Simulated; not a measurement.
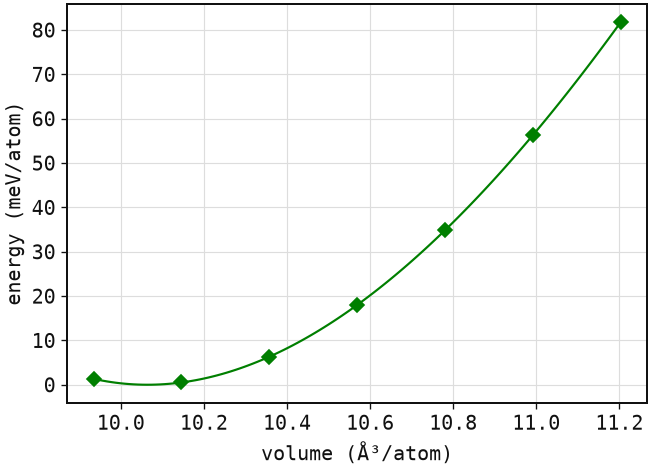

The picture above shows the energy against volume for Ni, space group P6_3/mmc (No. 194).

Starting cell:
```xyz
2
Lattice="2.4480 0.0000 0.0000 -1.2240 2.1201 0.0000 0.0000 0.0000 4.0728" Properties=species:S:1:pos:R:3 pbc="T T T"
Ni    1.2240    0.7067    3.0546
Ni    0.0000    1.4134    1.0182
```

How it was computed, with an electronic-structure code: plane-wave DFT, collinear spins; energies at scaled volumes of the given cell, shape and fractions fixed, counted from the fit's minimum, third-order Birch-Murnaghan fit. Level: LDA, collinear spin.

k mesh 12×12×7; occupations Fermi–Dirac; smearing width 0.05 eV; potentials built-in PAW; wave cutoff 420 eV; density cutoff 1680 eV.

This calculation gives: equilibrium volume 10.06 Å³/atom and bulk modulus 250 GPa.

Now the level changes from LDA to r2SCAN. The second calculation uses wave cutoff 500.0 eV. What happens?

The equilibrium volume rises from 10.06 to 10.54 Å³/atom (+4.8 %) and the bulk modulus falls from 250 to 214 GPa (−14 %).

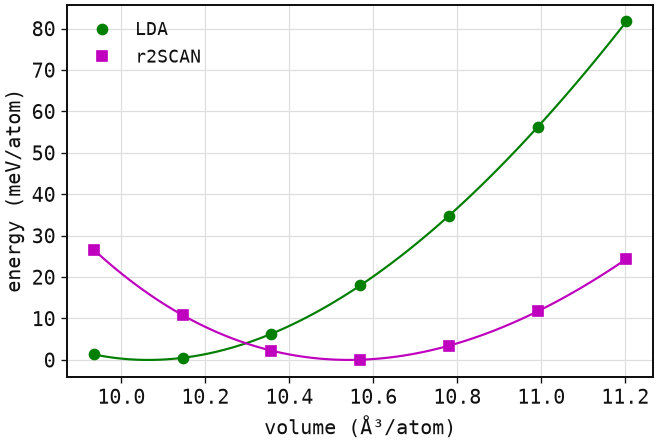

The two results together.

For LDA, limits of the calculation: the atomic fractions, and in a volume scan the shape, are frozen while scaling, which makes layered, chain and framework solids too stiff.

For r2SCAN, limits of the calculation: state may lie high; the atomic fractions, and in a volume scan the shape, are frozen while scaling, which makes layered, chain and framework solids too stiff.

V0 and the bulk modulus come from third-order Birch–Murnaghan fits.

Wall time of the runs with 2 atoms in the input: LDA single point (7 runs), 4.7 to 5.9 s each; r2SCAN single point (7 runs), 13 to 16 s each; LDA equation of state, 37 s; r2SCAN equation of state, 1.7 min. They ran on 2 threads of Arm Neoverse V1 or Intel Xeon Platinum 8259CL (Skylake/Cascade Lake). Each time covers all that its run computed. The hosts were shared, so the times are rough. The program was a development build.
